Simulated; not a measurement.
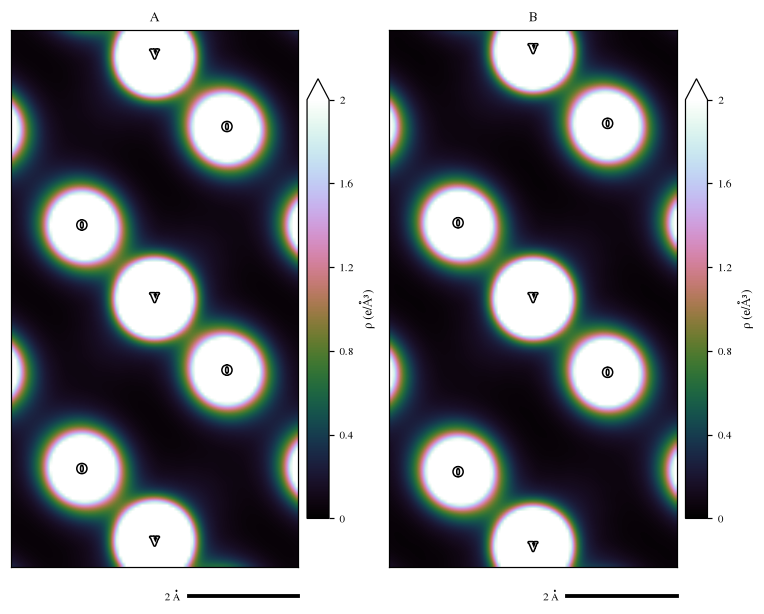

VO$_{2}$. The valence pseudo-density of two cells that differ in size, on the (001) plane of each (indices in the axes of the calculation cell), at one length scale and on one colour scale: B has 9.7 Å³ an atom and A 9.1.

Theory: DFT r2SCAN, scalar-relativistic, plane waves, PAW.

The density is the valence pseudo-density of a PAW calculation; it isn't the true density close to the nuclei.

The larger cell:

```
V O
1.0
     4.54063    0.00000    0.00000
     0.00000    4.54063    0.00000
     0.00000    0.00000    2.82984
V O
2 4
Direct
  0.00000 0.00000 0.00000
  0.50000 0.50000 0.50000
  0.30032 0.30032 0.00000
  0.19968 0.80032 0.50000
  0.69968 0.69968 0.00000
  0.80032 0.19968 0.50000
```

The smaller cell: a = 4.442 Å, b = 4.442 Å, c = 2.779 Å, α = 90.00°, β = 90.00°, γ = 90.00°.

### What does the compression do to the bonding and the properties?

From the larger cell to the smaller, one V–O contact goes from 1.93 to 1.87 Å, and the density at its midpoint from 0.71 to 0.83 e/Å³; the pressure goes from 0.0 to 18 GPa.

Run times: of two timed runs behind this (inputs of 6 atoms), the shorter took 90 s of wall time and the longer 2.2 min, on 2 threads of Arm Neoverse V2. Of these: r2SCAN fixed-volume relaxation, 2.2 min. The hosts were shared with other jobs. The program was a development build.
